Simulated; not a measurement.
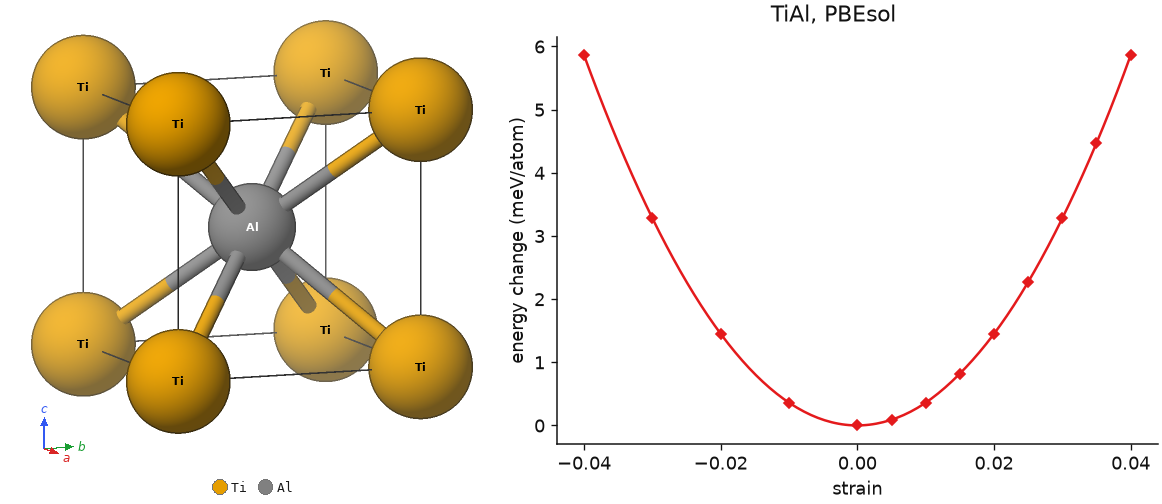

Plotted: energy change against strain for TiAl, space group Pm-3m (No. 221). The cell is drawn beside the plot.

Starting cell:
```
CELL_PARAMETERS angstrom
3.15647 0.00000 0.00000
0.00000 3.15647 0.00000
0.00000 0.00000 3.15647
ATOMIC_POSITIONS crystal
Ti 0.00000 0.00000 0.00000
Al 0.50000 0.50000 0.50000
```

How it was computed, with an electronic-structure code: homogeneous strain of a crystal along one Voigt pattern with engineering shear, fractional coordinates fixed, by plane-wave density functional theory with PAW datasets, free energies less that of the undisturbed cell, pressure positive in compression; scalar-relativistic. Level: PBEsol, no spin polarisation.

| setting | value |
| --- | --- |
| wave cutoff | 420 eV |
| k mesh | 20×20×20 |
| occupations | Gaussian |
| smearing width | 0.15 eV |
| k shift | (0, 0, 0) (mesh steps) |
| start | relaxed |
| strain pattern | (0, 0, 0, 1, 0, 0) (xx yy zz yz xz xy with engineering shear) |

The points at strain −0.03, −0.01, 0.02 and 0.04 follow from computed ones by symmetry.

From this curve and the settings, what does the calculation give for the tensile stress summed over the strain pattern and pressure at the same points?

The tensile stress summed over the strain pattern rises from −3.015 GPa at strain −0.040 to 3.015 GPa at 0.040, and changes sign near 0.000. The pressure goes from 0.224 GPa at strain −0.040 to 0.224 GPa at 0.040, not monotonically, with a low of 0.017 GPa at 0.000.

| strain | tensile stress summed over the strain pattern (GPa) | pressure (GPa) |
| --- | --- | --- |
| −0.040 | −3.015 | 0.224 |
| −0.030 | −2.240 | 0.133 |
| −0.020 | −1.483 | 0.069 |
| −0.010 | −0.738 | 0.030 |
| 0.000 | 0.000 | 0.017 |
| 0.005 | 0.369 | 0.020 |
| 0.010 | 0.738 | 0.030 |
| 0.015 | 1.109 | 0.046 |
| 0.020 | 1.483 | 0.069 |
| 0.025 | 1.859 | 0.098 |
| 0.030 | 2.240 | 0.133 |
| 0.035 | 2.625 | 0.175 |
| 0.040 | 3.015 | 0.224 |

Time and hardware: 9 of the runs behind this (PBEsol single point; inputs of 2 atoms) needed 2.5 to 14 s of wall time each (median 13 s), on one thread of AMD EPYC 9R45 (Zen 5). Launch command: `dft run input.yaml --threads 1 --pin off --max-ram 2560MiB --backend cpu --events-out ev --progress --plain --runs-dir out`. The hosts were shared, so the times are rough. The program was a development build.
